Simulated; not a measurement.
## Electronic structure of TiO₂ in real space

```cif
data_structure
_symmetry_space_group_name_H-M 'P 1'
_symmetry_Int_Tables_number 1
_cell_length_a 3.7777
_cell_length_b 3.7777
_cell_length_c 9.0090
_cell_angle_alpha 89.965
_cell_angle_beta 89.965
_cell_angle_gamma 90.001
_cell_volume 128.57
loop_
_atom_site_label
_atom_site_type_symbol
_atom_site_fract_x
_atom_site_fract_y
_atom_site_fract_z
_atom_site_occupancy
Ti1 Ti 0.99995 0.50000 0.25003 1
Ti2 Ti 0.49995 0.00000 0.75003 1
Ti3 Ti 0.00000 0.99995 0.00003 1
Ti4 Ti 0.50000 0.49995 0.50003 1
O1 O 0.99998 0.49995 0.45730 1
O2 O 0.49998 0.99995 0.95730 1
O3 O 0.49997 0.50000 0.29275 1
O4 O 0.99997 0.00000 0.79275 1
O5 O 0.00000 0.49997 0.04275 1
O6 O 0.50000 0.99997 0.54275 1
O7 O 0.99995 0.99998 0.20730 1
O8 O 0.49995 0.49998 0.70730 1
```

Space group I4₁/amd; a structure from a database of computed crystals, not necessarily the ambient phase; changed on purpose from its base cell (strain -0.0600 x Voigt [0, 0, 1, 0, 0, 0], atoms carried along); not relaxed (largest force 1.6 eV/Å); computed pressure about 18 GPa in this cell; computed without spin polarisation.

These are results of an electronic-structure code, DFT r2SCAN, scalar-relativistic, plane waves, PAW, not measurements.

In a PAW calculation such maps are meaningful between the atoms, not at the nuclei.

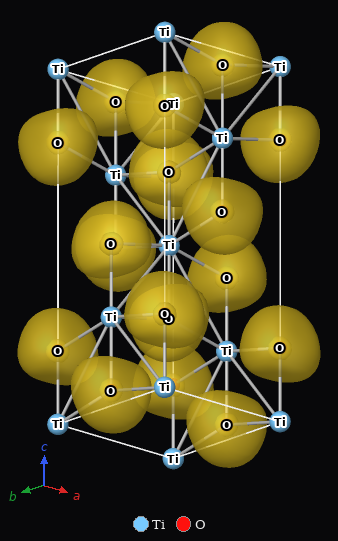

Figure 1. Isosurface of the ELF at 0.6 (yellow), seen at an oblique angle. Core shells and regions of very low density are left out. Sticks mark near contacts.

**What do the ELF domains correspond to?**

At this value the surface marks out eight regions wrapped around O (the valence shell of each), counted in one cell of 12 atoms. Regions shared between cells count once. Along the contacts the grid gives the following. Ti–O (1.87 Å): the ELF peaks at about 0.80 in the valence shell of O, 0.6 Å from its nucleus, and is about 0.25 at the midpoint (no shared electron pair shows on this line). Ti–Ti (2.94 Å): the ELF is about 0.10 at the midpoint: no localised pair shows between them.

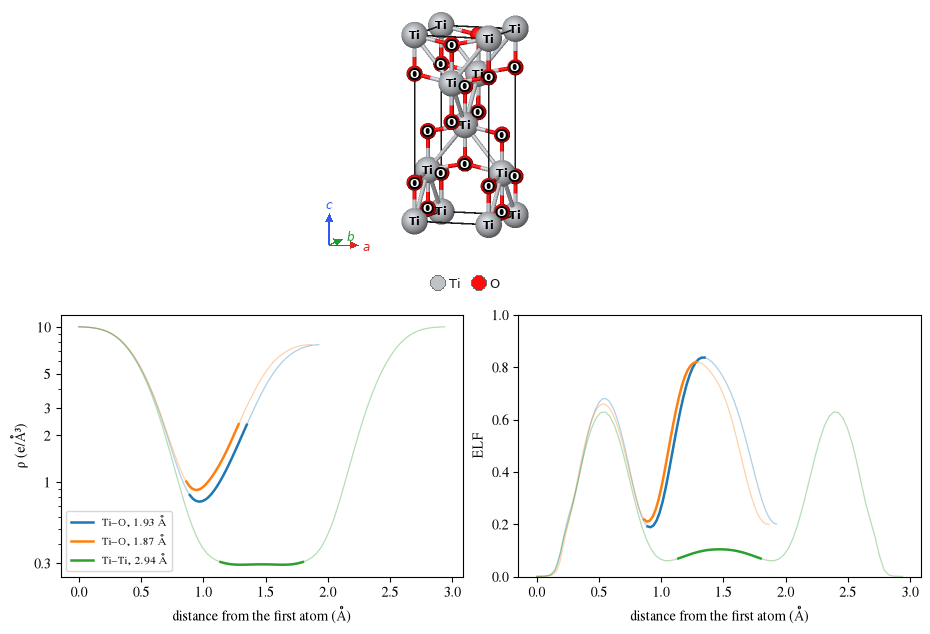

Figure 2. Valence pseudo-density and electron localisation function along straight lines between neighbouring atoms. Thin, pale parts lie inside the atomic spheres. The structure is drawn too.

**What can be read from the curves?**

Ti–O (1.93 Å): the density is about 0.75 e/Å³ at the midpoint; the ELF peaks at about 0.85 in the valence shell of O, 0.6 Å from its nucleus, and is about 0.20 at the midpoint (no localised pair shows between them).
Ti–O (1.87 Å): ρ at the midpoint is about 0.89 e/Å³; the ELF peaks at about 0.80 in the valence shell of O, 0.6 Å from its nucleus, and is about 0.25 at the midpoint; no localised pair shows between them.
Ti–Ti (2.94 Å): ρ is about 0.29 e/Å³ halfway; the ELF is about 0.10 at the midpoint; no localised pair shows between them.

**Does the calculation give a band gap?**

It is gapped, with a Kohn–Sham gap of 2.7 eV on the k-point mesh, an upper bound to the gap of this method.

Timing: the r2SCAN single point behind this (6 atoms in its input) took 45 s of wall time on one thread of Intel Xeon at 2.5 GHz (Skylake/Cascade Lake), with a peak memory of 0.58 GiB. Command: `dft run input.yaml --threads 1 --pin off --max-ram 2560MiB --backend cpu --events-out ev --progress --plain --runs-dir out`. The host was shared, so the time is rough. The program was a development build.
